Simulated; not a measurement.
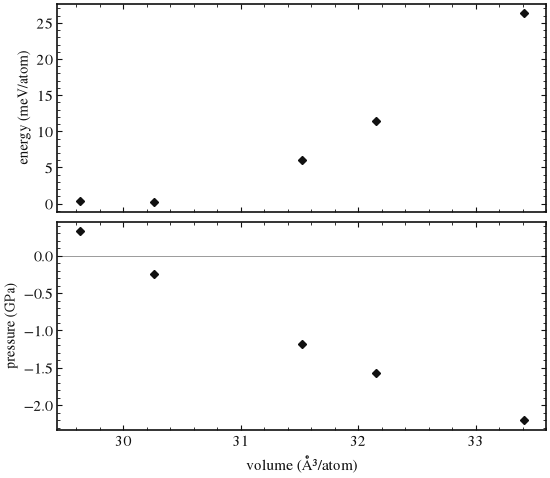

The picture above shows the energy and pressure against volume for TlBr, space group Pm-3m (No. 221).

Cell as given: a = 3.980 Å, b = 3.980 Å, c = 3.980 Å, α = 90.00°, β = 90.00°, γ = 90.00°; 2 atoms.

How it was computed, with an electronic-structure code: plane-wave DFT, no spin polarisation; energies at scaled volumes of the given cell, shape and fractions fixed, counted from the fit's minimum, third-order Birch-Murnaghan fit. Level: PBEsol.

k mesh 7×7×7; occupations Fermi–Dirac; smearing width 0.05 eV; potentials built-in PAW; wave cutoff 420 eV; density cutoff 1680 eV.

The points at volume 30.89 Å³/atom and 32.78 Å³/atom are left out of the plot. What values does the calculation give there?

```
volume (Å³/atom)  energy (meV/atom)  pressure (GPa)
           30.89               2.17           -0.74
           32.78              18.27           -1.91
```

Limits of the calculation: spin-orbit coupling left out, heavy elements.

A run of the PBEsol equation of state behind this (2 atoms in its input) took 11 s on one thread of Intel Xeon at 2.3 GHz. The host was shared with other jobs. The program was a development build.
